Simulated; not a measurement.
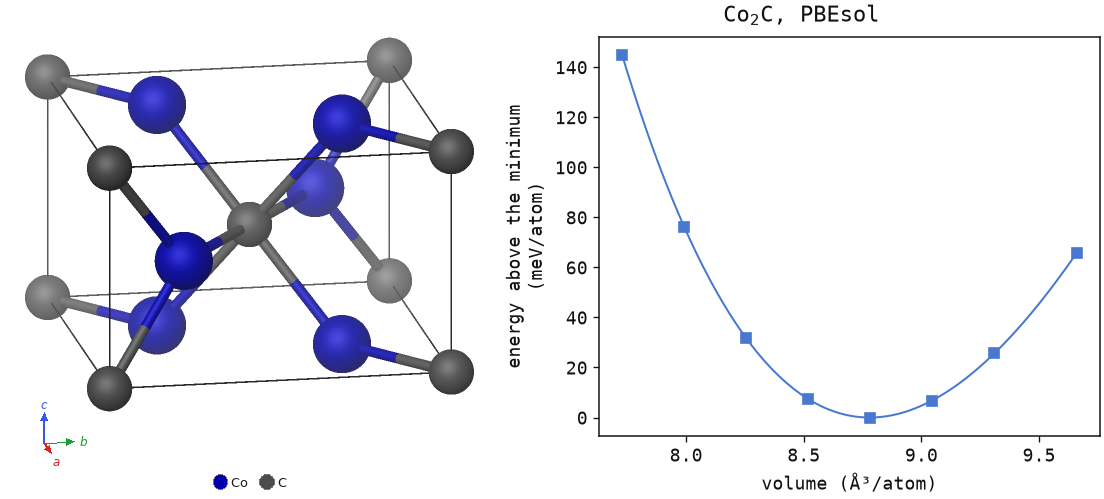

Computed with an electronic-structure code: third-order Birch-Murnaghan fit to density functional energies at scaled volumes of the given relaxed cell, shape and atoms relaxed at each volume (as far as symmetry leaves them free); energies count from the fitted minimum; plane waves with PAW datasets, Γ-centred k mesh. Level: PBEsol, no spin polarisation.

| setting | value |
| --- | --- |
| wave cutoff | 420 eV |
| k mesh | 8×8×12 |
| occupations | Gaussian |
| smearing width | 0.1 eV |

Cell as given: a = 4.313 Å, b = 4.301 Å, c = 2.841 Å, α = 90.00°, β = 90.00°, γ = 90.00°; 6 atoms.

Figure. Energy above the minimum against volume for Co₂C, space group Pnnm (No. 58). The conventional cell is drawn beside the plot.

A third-order Birch–Murnaghan fit gives V0 = 8.78 Å³/atom, B0 = 288 GPa and B′ = 4.8. The energy above the minimum is 144.7 meV/atom at volume 7.728 Å³/atom and 65.8 meV/atom at 9.660 Å³/atom; the lowest computed point is at volume 8.782 Å³/atom (−0.1 meV/atom), and no other minimum shows. The solid is metallic at every point.

Keep in mind: no spin polarisation, a magnetic state may lie lower.

Wall-clock times with 6 atoms in the input, where recorded: PBEsol fixed-volume relaxation (7 runs), 99 s to 2.5 min each on one thread of Arm Neoverse V2; PBEsol cell relaxation, 2.9 min on one thread of Arm Neoverse V1. The times give a sense of scale, and aren't a controlled comparison. The hosts were shared, and the program was a development build.
